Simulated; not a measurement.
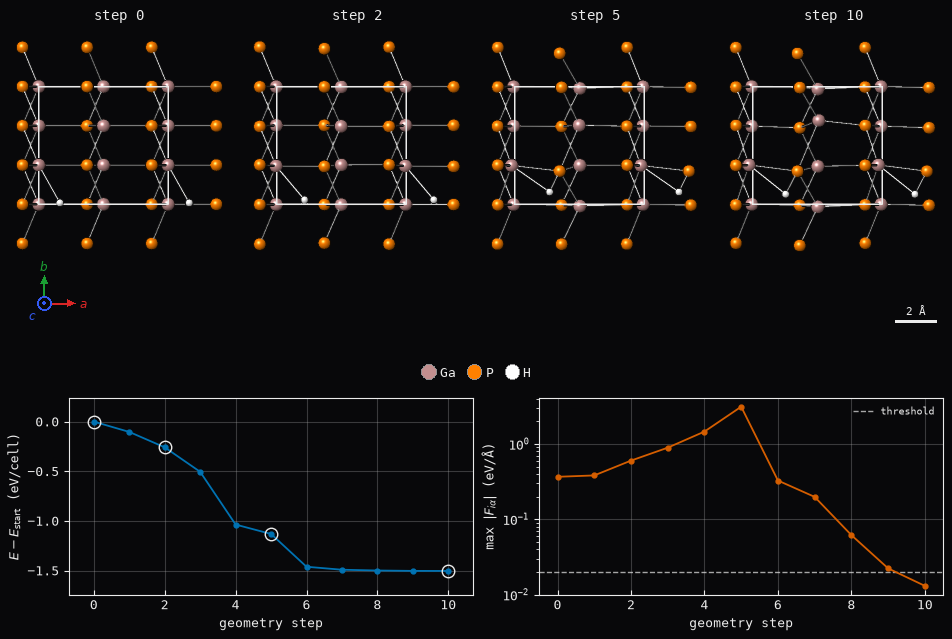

Frames of a relaxation of a defect cell of composition Ga6P6H (cell charge +1), marked on the history of the run. Style: ball-and-stick. Shown: the cell of the calculation, along the c axis.

Case: H interstitial, charge +1, atoms relaxed.

Theory: DFT PBE, scalar-relativistic, plane waves, PAW. Set-up: plane-wave cutoff 420 eV; k-point mesh 2 × 3 × 3; occupations gaussian; smearing width 0.02 eV; mesh shifted by (0.5, 0, 0); no spin polarisation; atoms relaxed in a fixed cell; force threshold 0.02 eV/Å; at most 60 steps.

Q: What happens along the run?

A: The atom that moves furthest is the H atom (0.76 Å roughly along [1 1 0]). Largest moves by element: H 0.76 Å, P 0.39 Å, Ga 0.31 Å. The lattice vectors keep their values. Near-neighbour distances that change, for instance: H–P 2.544 → 1.437 Å, Ga–P 2.381 → 3.079 Å, Ga–P 2.392 → 2.324 Å, Ga–P 2.381 → 2.315 Å. Among the angles between lasting bonds that change: Ga–P–Ga 109.2° → 98.6°, P–Ga–P 109.2° → 118.3°, P–Ga–P 109.2° → 100.2°. The energy falls by 1.503 eV per cell of the calculation in 10 geometry steps. Largest force component: 0.37 eV/Å at the start, 0.013 eV/Å at the end. From step 0 to 2: the H atom moves most (0.37 Å), energy −0.259 eV per cell of the calculation. From step 2 to 5: the H atom moves most (0.57 Å), energy −0.872 eV per cell of the calculation. From step 5 to 10: a Ga atom moves most (0.28 Å), energy −0.372 eV per cell of the calculation.

Limits of the set-up: the periodic images lie only 6.4 Å apart, so the values are limited by the cell's size; the cell is charged, on a uniform background, and energies carry no finite-size correction.

Time and hardware: the PBE relaxation behind this (13 atoms in its input) took 91 s of wall time on 4 threads of Arm Neoverse V1, with a peak memory of 0.69 GiB. Command: `dft run input.yaml --threads 4 --pin off --max-ram 10240MiB --backend cpu --events-out ev --progress --plain --runs-dir out`. The host was shared, and the program was a development build.
